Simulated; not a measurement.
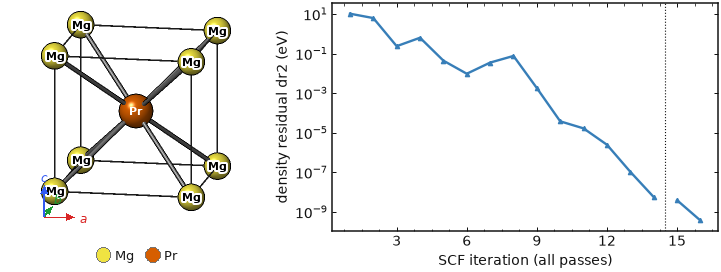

Beside the plot: the structure in its conventional cell.

The plot shows the SCF iterations of a calculation: density residual dr2. The dotted line parts a first SCF on fewer bands from the closing SCF on all bands, which starts from the first one's density. dr2 is the charge part; the magnetisation has a residual of its own.

The run: PrMg (Pm-3m, 2 atoms in the cell), by DFT, LDA+U, PAW, plane waves, scalar-relativistic; cutoff 420 eV, 8×8×8 k-mesh, Fermi–Dirac smearing of 0.1 eV, collinear spins, U = 4.4 eV on Pr f.
Setting under test: total moment fixed at 4.04 muB.

**Was self-consistency reached?**

Converged, in 16 iterations in all. There are 2 passes, of 14 and 2 iterations. In pass 1, the residual falls unevenly and jumps up by a factor of two or more 3 times on the way down. The state reached needn't be the lowest one.

**Read the residual at the first and at the last step drawn.**

It starts near 10 and ends near 4 × 10⁻¹⁰ eV.

Timing: the run behind this (2 atoms in its input) took 4.8 s of wall time on 2 threads (processor not recorded). The program was a development build.
